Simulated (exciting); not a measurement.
## A series of single points on YSe

System: YSe (Fm-3m, 2 atoms in the cell).
Method: Kohn-Sham DFT of a periodic cell, PBEsol, all-electron LAPW+lo, shipped species files, no spin polarisation (exciting sodium).

The 7 runs differ only in the geometry, by an even scaling of the cell at fixed fractional positions. The structure derives from an entry of the Crystallography Open Database.

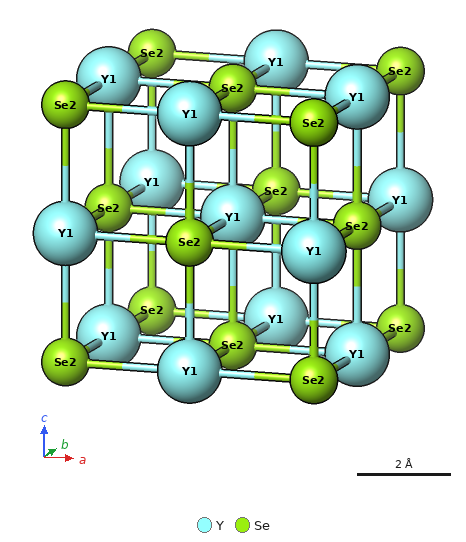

Figure 1. The structure of run 4 (ball-and-stick view of the cell 4 times as large as that of the calculation, set on its symmetry axes, seen slightly off an axis; atoms are numbered from 1 in the order of the input).

### Input of run 4
```
<input>
  <title>YSe</title>
  <structure speciespath="./" tshift="false">
    <crystal scale="1">
      <basevect>0.000000000000 5.388554044370 5.388554044370</basevect>
      <basevect>5.388554044370 0.000000000000 5.388554044370</basevect>
      <basevect>5.388554044370 5.388554044370 0.000000000000</basevect>
    </crystal>
    <species speciesfile="Y.xml" rmt="2.3">
      <atom coord="0.500000000000 0.500000000000 0.500000000000"/>
    </species>
    <species speciesfile="Se.xml" rmt="2">
      <atom coord="0.000000000000 0.000000000000 0.000000000000"/>
    </species>
  </structure>
  <groundstate do="fromscratch" ngridk="8 8 8" rgkmax="9" gmaxvr="14" lmaxapw="10" lmaxmat="10" lmaxvr="8" xctype="GGA_PBE_SOL" stype="Fermi Dirac" swidth="0.00183747" nempty="14" ValenceRelativity="iora*" epsengy="1e-05" epspot="1e-05" maxscl="60" tforce="true" outputlevel="normal"/>
</input>
```

Command:
```bash
OMP_NUM_THREADS=1 exciting_smp
```

Lattice vectors (Å) and fractional positions of run 4:
```
   0.000000    2.851500    2.851500
   2.851500    0.000000    2.851500
   2.851500    2.851500    0.000000
Y   0.500000  0.500000  0.500000
Se  0.000000  0.000000  0.000000
```

Run 3 has the same physical settings and fractional positions; its lattice vectors (Å) are:
```
   0.000000    2.832362    2.832362
   2.832362    0.000000    2.832362
   2.832362    2.832362    0.000000
```

### Results, with one run withheld

| run | volume per atom (Å³) | free energy per atom, from the lowest run given (meV) |
| --- | --- | --- |
| 1 | 21.795 | 20.68 |
| 2 | 22.258 | 8.02 |
| 3 | 22.722 | ? |
| 4 | 23.186 | 0.00 |
| 5 | 23.649 | 3.89 |
| 6 | 24.113 | 12.10 |
| 7 | 24.577 | 24.21 |

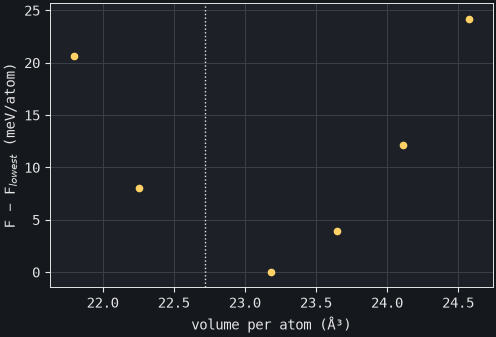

Figure 2. Free energy per atom of the runs given; the dotted line marks run 3.

Fit the runs given and predict run 3.

A cubic polynomial in V^(−2/3) (the Birch–Murnaghan form), fitted to the 6 runs given, misses them by at most 0.10 meV per atom. With x = V^(−2/3) − 0.12284 Å⁻², it reads F = 0.24175 − 1108.6 x + 9.247e+05 x² + 1.117e+06 x³ (meV per atom). At run 3 it gives 1.28 meV per atom, and the run itself gives 1.21. The fit has its minimum at 23.058 Å³ per atom, where V d²F/dV² gives 87.2 GPa: the bulk modulus at this level, since symmetry fixes the shape and the positions.

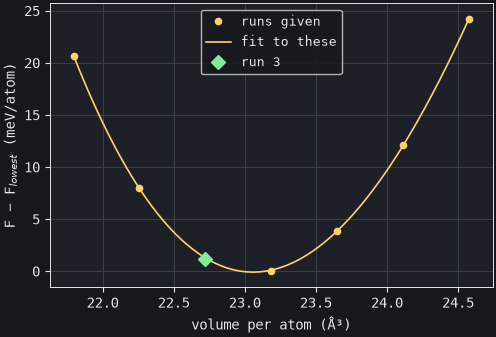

Figure 3. The fit and the withheld run.

### Some lines of the output (run 3)
```
[...]
 DOS at Fermi energy (states/Ha/cell)       :        39.75806576
 Absolute change in total energy   (target) :  0.339037E-03  ( 0.100000E-04)
 Total energy                               :     -5812.47021386
 Fermi energy                               :         0.36633441
 DOS at Fermi energy (states/Ha/cell)       :        39.75814057
 Absolute change in total energy   (target) :  0.705419E-04  ( 0.100000E-04)
 Total energy                               :     -5812.47020666
 DOS at Fermi energy (states/Ha/cell)       :        39.75805539
 Absolute change in total energy   (target) :  0.720113E-05  ( 0.100000E-04)
 Total energy                               :     -5812.47020744
 DOS at Fermi energy (states/Ha/cell)       :        39.75807190
 Absolute change in total energy   (target) :  0.786479E-06  ( 0.100000E-04)
 Total energy                               :     -5812.47020648
 DOS at Fermi energy (states/Ha/cell)       :        39.75806423
```

Wall-clock times with 2 atoms in the input: PBEsol single point, 2.8 min; PBEsol equation of state (6 runs), 2.7 to 3.3 min each. They ran on one thread of Arm Neoverse V1. This isn't a like-for-like benchmark. The hosts were shared with other jobs, which can slow a run.
